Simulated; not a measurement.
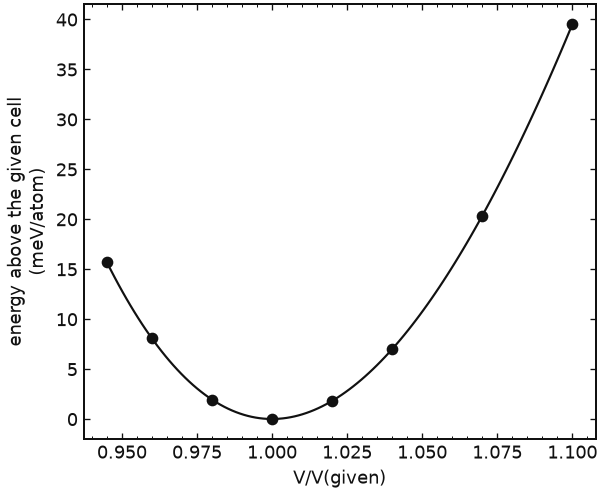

The picture above shows the energy above the given cell against V/V(given).

Computed with an electronic-structure code: plane-wave density functional theory, PAW datasets, Gaussian smearing 0.05 eV: equation of state, the given cell scaled in volume with shape and atoms relaxed at each volume (as far as symmetry leaves them free); third-order Birch-Murnaghan fit. Level: PBE, no spin polarisation.

For which of these solids was it computed?
A. InTe, Fm-3m (No. 225), 31.0 Å³/atom
B. ScF₃, Pm-3m (No. 221), 16.8 Å³/atom
C. LuH₂, Fm-3m (No. 225), 10.5 Å³/atom

Answer. B, ScF₃: energy above the given cell from 0.00 meV/atom to 39.52 meV/atom, V0 16.77 Å³/atom, B0 89.6 GPa. The others give: LuH₂, energy above the given cell from 0.00 meV/atom to 25.79 meV/atom, V0 10.54 Å³/atom, B0 91.4 GPa; InTe, energy above the given cell from 0.00 meV/atom to 6.86 meV/atom, V0 31.02 Å³/atom, B0 38.4 GPa.

For ScF₃, limits of the calculation: the potential is rough where the density is thin (voids or gaps).

Cost: 21 of the runs behind this (PBE single point; inputs of 2 to 4 atoms) took 0.6 to 11 s of wall time each (median 1.3 s), on 2 to 4 threads of Arm Neoverse V2. The hosts were shared with other jobs. The program was a development build.
